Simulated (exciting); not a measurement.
## Energy of Ge along an even scaling of the cell

System: Ge (2 atoms in the cell).
Method: Kohn-Sham DFT of a periodic cell, PBE, all-electron LAPW+lo, shipped species files, no spin polarisation (exciting sodium).

The 7 runs differ only in the geometry, by an even scaling of the cell at fixed fractional positions. The structure derives from an entry of the Crystallography Open Database.

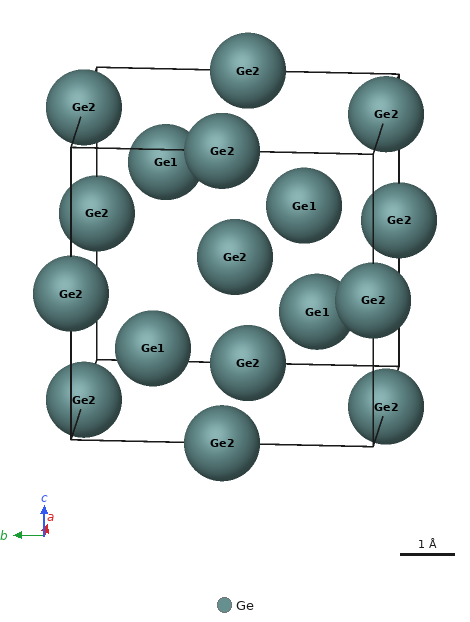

Figure 1. The structure of run 4 (spheres-only view of the cell 4 times as large as that of the calculation, set on its symmetry axes, seen at an oblique angle; atoms are numbered from 1 in the order of the input).

### Input of run 4
```
<input>
  <title>Ge</title>
  <structure speciespath="./" tshift="false">
    <crystal scale="1">
      <basevect>0.000000000000 5.345865131215 5.345865131215</basevect>
      <basevect>5.345865131215 0.000000000000 5.345865131215</basevect>
      <basevect>5.345865131215 5.345865131215 0.000000000000</basevect>
    </crystal>
    <species speciesfile="Ge.xml" rmt="2">
      <atom coord="0.750000000000 0.750000000000 0.750000000000"/>
      <atom coord="0.500000000000 0.500000000000 0.500000000000"/>
    </species>
  </structure>
  <groundstate do="fromscratch" ngridk="8 8 8" rgkmax="9" gmaxvr="14" lmaxapw="10" lmaxmat="10" lmaxvr="8" xctype="GGA_PBE" stype="Fermi Dirac" swidth="0.00183747" nempty="10" ValenceRelativity="iora*" epsengy="1e-05" epspot="1e-05" maxscl="60" tforce="true" outputlevel="normal"/>
</input>
```

Command:
```bash
OMP_NUM_THREADS=1 exciting_smp
```

Lattice vectors (Å) and fractional positions of run 4:
```
   0.000000    2.828910    2.828910
   2.828910    0.000000    2.828910
   2.828910    2.828910    0.000000
Ge  0.750000  0.750000  0.750000
Ge  0.500000  0.500000  0.500000
```

Run 5 has the same physical settings and fractional positions; its lattice vectors (Å) are:
```
   0.000000    2.847645    2.847645
   2.847645    0.000000    2.847645
   2.847645    2.847645    0.000000
```

### Results, with one run withheld

```tsv
run	volume per atom (Å³)	free energy per atom, from the lowest run given (meV)	gap on the mesh (eV)
1	21.281	65.71	0.38
2	21.733	43.25	0.31
3	22.186	26.08	0.22
4	22.639	13.78	0.00
5	23.092	?	?
6	23.545	1.09	0.00
7	23.997	0.00	0.00
```

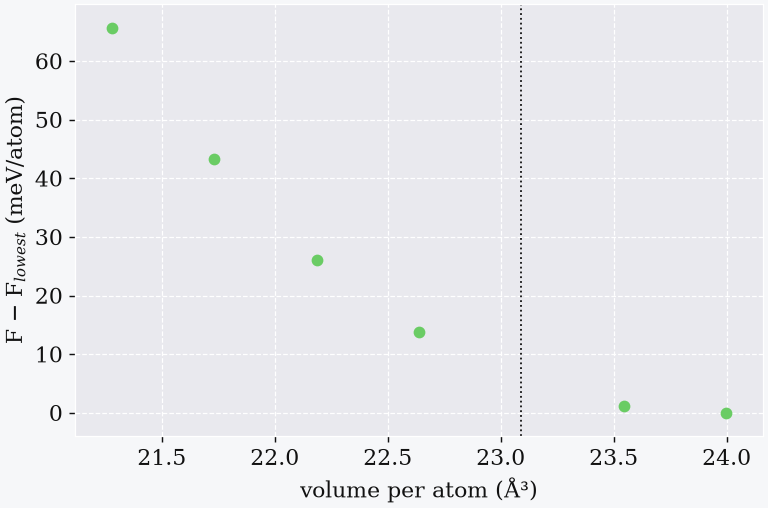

Figure 2. Free energy per atom of the runs given; the dotted line marks run 5.

Estimate the energy of run 5 from the others.

A cubic polynomial in V^(−2/3) (the Birch–Murnaghan form), fitted to the 6 runs given, misses them by at most 0.05 meV per atom. With x = V^(−2/3) − 0.12536 Å⁻², it reads F = 16.306 + 6675.6 x + 7.0037e+05 x² + 3.8067e+06 x³ (meV per atom). At run 5 it gives 5.56 meV per atom, and the run itself gives 5.46. The fit has its minimum at 23.939 Å³ per atom, where V d²F/dV² gives 55.5 GPa: the bulk modulus at this level, since symmetry fixes the shape and the positions. The gap on the mesh lies between 0.00 eV (run 4) and 0.38 eV (run 1); run 5 has 0.00 eV. These are gaps of this functional on this mesh, which can miss the band edges; they aren't the measured gap.

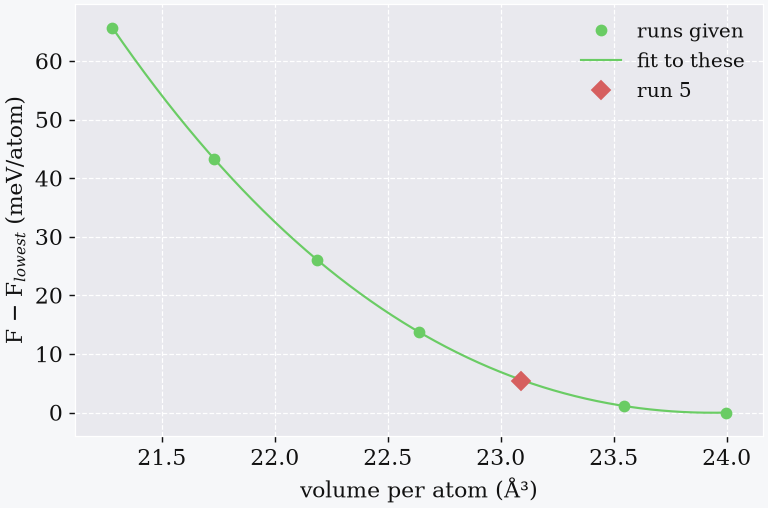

Figure 3. The fit and the withheld run.

### Some lines of the output (run 5)
```
[...]
 DOS at Fermi energy (states/Ha/cell)       :         2.53053611
 Absolute change in total energy   (target) :  0.223150E-04  ( 0.100000E-04)
 Total energy                               :     -4198.19206936
 Fermi energy                               :         0.20198698
 DOS at Fermi energy (states/Ha/cell)       :         2.53053667
 Absolute change in total energy   (target) :  0.252257E-04  ( 0.100000E-04)
 Total energy                               :     -4198.19207400
 DOS at Fermi energy (states/Ha/cell)       :         2.53053559
 Absolute change in total energy   (target) :  0.463878E-05  ( 0.100000E-04)
 Total energy                               :     -4198.19207363
 DOS at Fermi energy (states/Ha/cell)       :         2.53053550
 Absolute change in total energy   (target) :  0.373054E-06  ( 0.100000E-04)
 Total energy                               :     -4198.19207446
 DOS at Fermi energy (states/Ha/cell)       :         2.53053804
```

Wall-clock times with 2 atoms in the input: PBE equation of state (6 runs), 2.4 to 3 min each; PBE single point, 2.8 min. They ran on one thread of Arm Neoverse V2. Each time covers all that its run computed. The hosts were shared with other jobs, which can slow a run.
